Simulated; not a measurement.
## SiC: geometry relaxation (part 3 of 3)

The same run, continued: SiC (slab, 24 atoms in the cell); DFT PBE+D3(BJ), scalar-relativistic, plane waves, PAW, no spin polarisation; cutoff 420 eV, 6×6×1 k-mesh, Gaussian smearing of 0.05 eV. The structure derives from an entry of the Crystallography Open Database. The input holds or restrains some coordinates. It belongs to a series of runs on one base structure; here: clean slab, lower half held.

Output, continued
```
  k-point 2: bands = ["-16.0026", "-14.6616", "-14.6051", "-13.5139", "-13.5139", "-13.3716", "-12.4781", "-12.4781", "-12.3575", "-11.1321", "-10.2836", "-10.2836", "-9.0167", "-9.0167", "-8.2854", "-8.2854", "-8.2216", "-8.0105", "-7.4466", "-6.6509", "-6.6509", "-6.1420", "-5.9459", "-5.9459", "-5.1468", "-5.0378", "-5.0045", "-5.0045", "-4.8595", "-4.8595", "-4.3573", "-4.1992", "-3.7972", "-3.6157", "-3.6157", "-3.5529", "-3.3305", "-3.1796", "-2.6724", "-2.6724", "-2.4121", "-1.7865", "-1.1790", "-0.6330", "-0.4700", "-0.4244", "-0.2891", "-0.2891", "0.1304", "0.1304", "0.2632", "0.3764", "1.9178", "2.8425", "2.8425", "3.4226", "3.7165", "4.1249", "4.1249", "4.3024", "4.7216", "4.7216", "4.7478", "4.9251", "5.1952", "5.6282", "5.6282", "5.7260", "6.0195", "6.0708", "6.3645", "6.5221"]
  k-point 6: bands = ["-15.0906", "-15.0906", "-15.0906", "-13.7518", "-13.7518", "-13.7518", "-12.5762", "-12.0360", "-11.5048", "-11.5048", "-11.5048", "-9.7452", "-9.0462", "-8.5040", "-7.6047", "-7.6047", "-7.6047", "-7.5256", "-6.6177", "-6.6177", "-6.6177", "-6.4750", "-6.3941", "-5.7057", "-5.7057", "-5.7057", "-5.1154", "-4.6391", "-4.6391", "-4.6391", "-4.4902", "-4.4902", "-4.4902", "-3.8641", "-3.7965", "-3.7965", "-3.7965", "-3.2800", "-3.0675", "-3.0675", "-3.0675", "-1.8181", "-1.8181", "-1.8181", "-0.5372", "-0.1678", "-0.1678", "-0.1678", "0.2493", "0.2493", "0.2493", "0.3493", "3.4083", "3.6587", "3.6587", "3.6587", "3.7783", "4.4728", "4.4728", "4.4728", "4.4739", "5.0127", "5.0127", "5.0127", "5.7510", "5.7510", "5.7510", "6.3557", "6.3557", "6.3557", "6.7746", "6.7746"]
--- Relaxed structure (5 steps of the walk, 5 accepted, 0 SCFs on fresh bases) ---
  F+E_penalty+E_count = -10635.47265964 eV   max|allowed force component| = 3.700e-3 eV/Å
  atoms:
    - { symbol: C, position: [0.49999999999999994, 0.0, 0.3752902686] }
    - { symbol: C, position: [0.4999999999999999, 0.4999999999999999, 0.3752902686] }
    - { symbol: C, position: [0.0, 0.0, 0.3752902686] }
    - { symbol: C, position: [0.0, 0.49999999999999994, 0.3752902686] }
    - { symbol: Si, position: [0.16666666666666669, 0.8333333333333334, 0.40300354219999995] }
    - { symbol: Si, position: [0.16666666666666663, 0.3333333333333333, 0.40300354219999995] }
    - { symbol: Si, position: [0.6666666666666666, 0.8333333333333334, 0.40300354219999995] }
    - { symbol: Si, position: [0.6666666666666666, 0.3333333333333333, 0.40300354219999995] }
    - { symbol: C, position: [0.6666666666666666, 0.8333333333333334, 0.48614336319999996] }
    - { symbol: C, position: [0.6666666666666666, 0.3333333333333333, 0.48614336319999996] }
    - { symbol: C, position: [0.16666666666666669, 0.8333333333333334, 0.48614336319999996] }
    - { symbol: C, position: [0.16666666666666663, 0.3333333333333333, 0.48614336319999996] }
    - { symbol: Si, position: [0.33333333333333337, 0.6666666666666665, 0.511838432678103] }
    - { symbol: Si, position: [0.33333333333333337, 0.16666666666666663, 0.511838432678103] }
    - { symbol: Si, position: [0.8333333333333333, 0.6666666666666665, 0.511838432678103] }
    - { symbol: Si, position: [0.8333333333333331, 0.16666666666666666, 0.511838432678103] }
    - { symbol: C, position: [0.8333333333333333, 0.6666666666666665, 0.5985644352134697] }
    - { symbol: C, position: [0.8333333333333331, 0.16666666666666666, 0.5985644352134697] }
    - { symbol: C, position: [0.33333333333333337, 0.6666666666666665, 0.5985644352134697] }
    - { symbol: C, position: [0.33333333333333337, 0.16666666666666663, 0.5985644352134697] }
    - { symbol: Si, position: [0.4999999999999999, 0.4999999999999999, 0.6216781745465615] }
    - { symbol: Si, position: [0.49999999999999994, -4.770903305146654e-19, 0.6216781745465615] }
    - { symbol: Si, position: [0.0, 0.49999999999999994, 0.6216781745465615] }
    - { symbol: Si, position: [-1.0648898566000216e-18, -4.770903301084927e-19, 0.6216781745465615] }
```

Trajectory as extended XYZ (Å, eV, eV/Å), 4 of the 5 frames kept, from step=1 to step=5
```
24
Lattice="6.1500 0.0000 0.0000 -3.0750 5.3261 0.0000 0.0000 0.0000 22.6491" Properties=species:S:1:pos:R:3:forces:R:3 step=1 energy=-10635.23345
C     3.0750    0.0000    8.5000    0.0000   0.0000   2.4427
C     1.5375    2.6630    8.5000    0.0000   0.0000   2.4427
C     0.0000    0.0000    8.5000    0.0000   0.0000   2.4427
C    -1.5375    2.6630    8.5000    0.0000   0.0000   2.4427
Si   -1.5375    4.4384    9.1277    0.0000   0.0000  -3.1722
Si    0.0000    1.7754    9.1277    0.0000   0.0000  -3.1722
Si    1.5375    4.4384    9.1277    0.0000   0.0000  -3.1722
Si    3.0750    1.7754    9.1277    0.0000   0.0000  -3.1722
C     1.5375    4.4384   11.0107    0.0000   0.0000   1.1583
C     3.0750    1.7754   11.0107    0.0000   0.0000   1.1583
C    -1.5375    4.4384   11.0107    0.0000   0.0000   1.1583
C     0.0000    1.7754   11.0107    0.0000   0.0000   1.1583
Si    0.0000    3.5507   11.6384    0.0000   0.0000  -1.0084
Si    1.5375    0.8877   11.6384    0.0000   0.0000  -1.0084
Si    3.0750    3.5507   11.6384    0.0000   0.0000  -1.0084
Si    4.6125    0.8877   11.6384    0.0000   0.0000  -1.0084
C     3.0750    3.5507   13.5215    0.0000   0.0000   1.1670
C     4.6125    0.8877   13.5215    0.0000   0.0000   1.1670
C     0.0000    3.5507   13.5215    0.0000   0.0000   1.1670
C     1.5375    0.8877   13.5215    0.0000   0.0000   1.1670
Si    1.5375    2.6630   14.1491    0.0000   0.0000  -0.5875
Si    3.0750    0.0000   14.1491    0.0000   0.0000  -0.5875
Si   -1.5375    2.6630   14.1491    0.0000   0.0000  -0.5875
Si    0.0000    0.0000   14.1491    0.0000   0.0000  -0.5875
24
Lattice="6.1500 0.0000 0.0000 -3.0750 5.3261 0.0000 0.0000 0.0000 22.6491" Properties=species:S:1:pos:R:3:forces:R:3 step=2 energy=-10635.35623
C     3.0750    0.0000    8.5000    0.0000   0.0000   2.4420
C     1.5375    2.6630    8.5000    0.0000   0.0000   2.4420
C     0.0000    0.0000    8.5000    0.0000   0.0000   2.4420
C    -1.5375    2.6630    8.5000    0.0000   0.0000   2.4420
Si   -1.5375    4.4384    9.1277    0.0000   0.0000  -3.2781
Si    0.0000    1.7754    9.1277    0.0000   0.0000  -3.2781
Si    1.5375    4.4384    9.1277    0.0000   0.0000  -3.2781
Si    3.0750    1.7754    9.1277    0.0000   0.0000  -3.2781
C     1.5375    4.4384   11.0107    0.0000   0.0000   1.0199
C     3.0750    1.7754   11.0107    0.0000   0.0000   1.0199
C    -1.5375    4.4384   11.0107    0.0000   0.0000   1.0199
C     0.0000    1.7754   11.0107    0.0000   0.0000   1.0199
Si    0.0000    3.5507   11.6181    0.0000   0.0000  -0.6571
Si    1.5375    0.8877   11.6181    0.0000   0.0000  -0.6571
Si    3.0750    3.5507   11.6181    0.0000   0.0000  -0.6571
Si    4.6125    0.8877   11.6181    0.0000   0.0000  -0.6571
C     3.0750    3.5507   13.5195    0.0000   0.0000   0.8435
C     4.6125    0.8877   13.5195    0.0000   0.0000   0.8435
C     0.0000    3.5507   13.5195    0.0000   0.0000   0.8435
C     1.5375    0.8877   13.5195    0.0000   0.0000   0.8435
Si    1.5375    2.6630   14.1160    0.0000   0.0000  -0.3702
Si    3.0750    0.0000   14.1160    0.0000   0.0000  -0.3702
Si   -1.5375    2.6630   14.1160    0.0000   0.0000  -0.3702
Si    0.0000    0.0000   14.1160    0.0000   0.0000  -0.3702
24
Lattice="6.1500 0.0000 0.0000 -3.0750 5.3261 0.0000 0.0000 0.0000 22.6491" Properties=species:S:1:pos:R:3:forces:R:3 step=4 energy=-10635.47211
C     3.0750    0.0000    8.5000    0.0000   0.0000   2.4485
C     1.5375    2.6630    8.5000    0.0000   0.0000   2.4485
C     0.0000    0.0000    8.5000    0.0000   0.0000   2.4485
C    -1.5375    2.6630    8.5000    0.0000   0.0000   2.4485
Si   -1.5375    4.4384    9.1277    0.0000   0.0000  -3.4577
Si    0.0000    1.7754    9.1277    0.0000   0.0000  -3.4577
Si    1.5375    4.4384    9.1277    0.0000   0.0000  -3.4577
Si    3.0750    1.7754    9.1277    0.0000   0.0000  -3.4577
C     1.5375    4.4384   11.0107    0.0000   0.0000   1.0440
C     3.0750    1.7754   11.0107    0.0000   0.0000   1.0440
C    -1.5375    4.4384   11.0107    0.0000   0.0000   1.0440
C     0.0000    1.7754   11.0107    0.0000   0.0000   1.0440
Si    0.0000    3.5507   11.5951    0.0000   0.0000  -0.0118
Si    1.5375    0.8877   11.5951    0.0000   0.0000  -0.0118
Si    3.0750    3.5507   11.5951    0.0000   0.0000  -0.0118
Si    4.6125    0.8877   11.5951    0.0000   0.0000  -0.0118
C     3.0750    3.5507   13.5595    0.0000   0.0000   0.0139
C     4.6125    0.8877   13.5595    0.0000   0.0000   0.0139
C     0.0000    3.5507   13.5595    0.0000   0.0000   0.0139
C     1.5375    0.8877   13.5595    0.0000   0.0000   0.0139
Si    1.5375    2.6630   14.0875    0.0000   0.0000  -0.0368
Si    3.0750    0.0000   14.0875    0.0000   0.0000  -0.0368
Si   -1.5375    2.6630   14.0875    0.0000   0.0000  -0.0368
Si    0.0000    0.0000   14.0875    0.0000   0.0000  -0.0368
24
Lattice="6.1500 0.0000 0.0000 -3.0750 5.3261 0.0000 0.0000 0.0000 22.6491" Properties=species:S:1:pos:R:3:forces:R:3 step=5 energy=-10635.47266
C     3.0750    0.0000    8.5000    0.0000   0.0000   2.4475
C     1.5375    2.6630    8.5000    0.0000   0.0000   2.4475
C     0.0000    0.0000    8.5000    0.0000   0.0000   2.4475
C    -1.5375    2.6630    8.5000    0.0000   0.0000   2.4475
Si   -1.5375    4.4384    9.1277    0.0000   0.0000  -3.4660
Si    0.0000    1.7754    9.1277    0.0000   0.0000  -3.4660
Si    1.5375    4.4384    9.1277    0.0000   0.0000  -3.4660
Si    3.0750    1.7754    9.1277    0.0000   0.0000  -3.4660
C     1.5375    4.4384   11.0107    0.0000   0.0000   1.0201
C     3.0750    1.7754   11.0107    0.0000   0.0000   1.0201
C    -1.5375    4.4384   11.0107    0.0000   0.0000   1.0201
C     0.0000    1.7754   11.0107    0.0000   0.0000   1.0201
Si    0.0000    3.5507   11.5927    0.0000   0.0000  -0.0014
Si    1.5375    0.8877   11.5927    0.0000   0.0000  -0.0014
Si    3.0750    3.5507   11.5927    0.0000   0.0000  -0.0014
Si    4.6125    0.8877   11.5927    0.0000   0.0000  -0.0014
C     3.0750    3.5507   13.5570    0.0000   0.0000   0.0035
C     4.6125    0.8877   13.5570    0.0000   0.0000   0.0035
C     0.0000    3.5507   13.5570    0.0000   0.0000   0.0035
C     1.5375    0.8877   13.5570    0.0000   0.0000   0.0035
Si    1.5375    2.6630   14.0805    0.0000   0.0000  -0.0037
Si    3.0750    0.0000   14.0805    0.0000   0.0000  -0.0037
Si   -1.5375    2.6630   14.0805    0.0000   0.0000  -0.0037
Si    0.0000    0.0000   14.0805    0.0000   0.0000  -0.0037
```

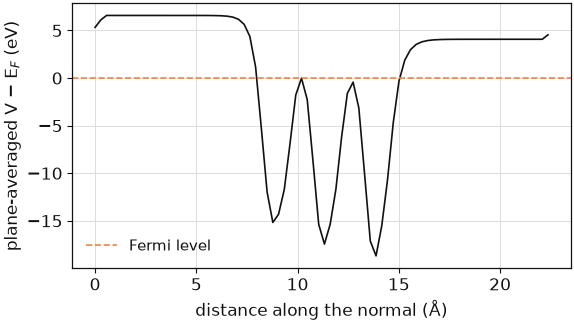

*Plane average of the electrostatic potential energy of an electron across the cell, from the Fermi level.*

The vacuum level lies 4.08 eV above the Fermi level on the upper side and 6.58 eV on the lower.

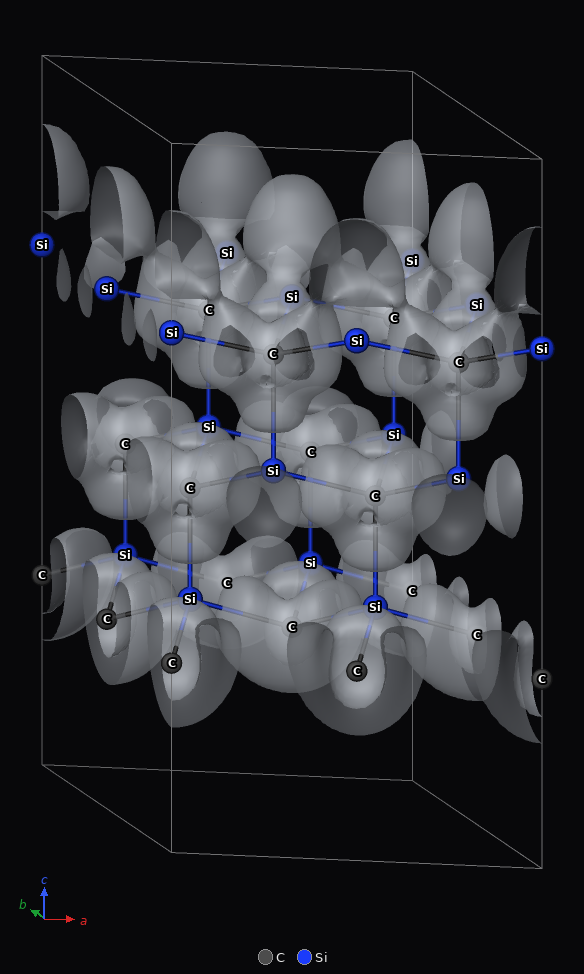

*Isosurface of the ELF at 0.7 (grey), seen slightly off an axis. Only the valence region is drawn (cores and ρ < 0.01 e/Å³ removed). Sticks mark near contacts.*

Profiles from the grid: Si–C (1.85 Å): the ELF peaks at about 0.90 between the atoms (a shared electron pair). Si–C (1.96 Å): the ELF peaks at about 0.90 between the atoms, which marks localised, shared-pair bonding. In a PAW calculation such maps are meaningful between the atoms, not at the nuclei.

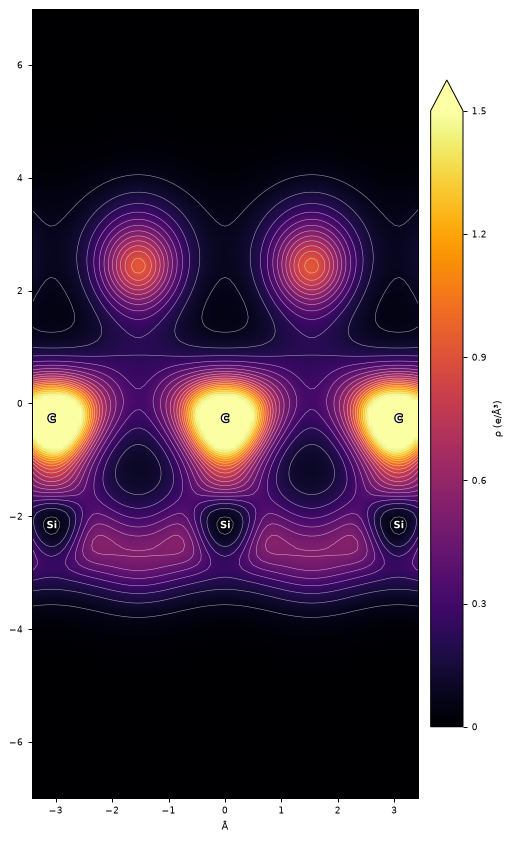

*Valence pseudo-density on the (100) plane of the calculation cell, a cut from vacuum to vacuum.*

The section cuts through Si and C sites. The density dies away to nearly zero in the vacuum.

This output came from the following input.

Input file
```yaml
crystal:
  lattice:
    - [6.1499993395, 0.0, 0.0]
    - [-3.0749996698, 5.3260556613, 0.0]
    - [0.0, 0.0, 22.6491351126]
  atoms:
    - { symbol: C, position: [0.5, 0.0, 0.3752902686] }
    - { symbol: C, position: [0.5, 0.5, 0.3752902686] }
    - { symbol: C, position: [0.0, 0.0, 0.3752902686] }
    - { symbol: C, position: [0.0, 0.5, 0.3752902686] }
    - { symbol: Si, position: [0.1666666667, 0.8333333333, 0.4030035422] }
    - { symbol: Si, position: [0.1666666667, 0.3333333333, 0.4030035422] }
    - { symbol: Si, position: [0.6666666667, 0.8333333333, 0.4030035422] }
    - { symbol: Si, position: [0.6666666667, 0.3333333333, 0.4030035422] }
    - { symbol: C, position: [0.6666666667, 0.8333333333, 0.4861433632] }
    - { symbol: C, position: [0.6666666667, 0.3333333333, 0.4861433632] }
    - { symbol: C, position: [0.1666666667, 0.8333333333, 0.4861433632] }
    - { symbol: C, position: [0.1666666667, 0.3333333333, 0.4861433632] }
    - { symbol: Si, position: [0.3333333333, 0.6666666667, 0.5138566368] }
    - { symbol: Si, position: [0.3333333333, 0.1666666667, 0.5138566368] }
    - { symbol: Si, position: [0.8333333333, 0.6666666667, 0.5138566368] }
    - { symbol: Si, position: [0.8333333333, 0.1666666667, 0.5138566368] }
    - { symbol: C, position: [0.8333333333, 0.6666666667, 0.5969964578] }
    - { symbol: C, position: [0.8333333333, 0.1666666667, 0.5969964578] }
    - { symbol: C, position: [0.3333333333, 0.6666666667, 0.5969964578] }
    - { symbol: C, position: [0.3333333333, 0.1666666667, 0.5969964578] }
    - { symbol: Si, position: [0.5, 0.5, 0.6247097314] }
    - { symbol: Si, position: [0.5, 0.0, 0.6247097314] }
    - { symbol: Si, position: [0.0, 0.5, 0.6247097314] }
    - { symbol: Si, position: [0.0, 0.0, 0.6247097314] }
basis:
  ecutwfc: 420
kpoints:
  mp_grid: { grid: [6, 6, 1] }
hamiltonian:
  xc: pbe
  dispersion: d3bj
scf:
  occupations: { method: gaussian, width: 0.05 }
output:
  forces: true
  eigenvalues: true
  write_density: true
  write_potential: true
  elf: true
  volumetric_format: npy
relax:
  adjacent_minimum: "off"
  f_tol: 0.03
  max_steps: 70
  constraints: [{ sites: [0, 1, 2, 3, 4, 5, 6, 7, 8, 9, 10, 11] }]
efield:
  axis: 3
  dipole_correction: true
  ramp_width: 0.04
```

Run as:
```bash
dft run input.yaml --threads 4 --pin off --max-ram 10240MiB --backend cpu --events-out ev --progress --plain --runs-dir out
```

Summary

| quantity | value |
| --- | --- |
| outcome | converged under the restraints of the input |
| electrons treated | 96 |
| free energy | −10635.4727 eV |
| work function, top face | 4.08 eV |
| work function, bottom face | 6.58 eV |
| Fermi energy | −0.056 eV |
| gap on the k-point mesh | none (metallic) |
| final volume | 741.88 Å³ |
| work function (upper face) | 4.08 eV |
| largest force (length of the vector) at the end, held atoms and coordinates included | 3.466 eV/Å |
| hardware | 4 threads of Intel Xeon (Granite Rapids), 32 GiB of memory available, shared host |
| wall time | 32 s (CPU time 2.1 min) |
| peak memory | 1.6 GiB |

Warnings of the run: the exchange-correlation potential is rough where the density is thin.
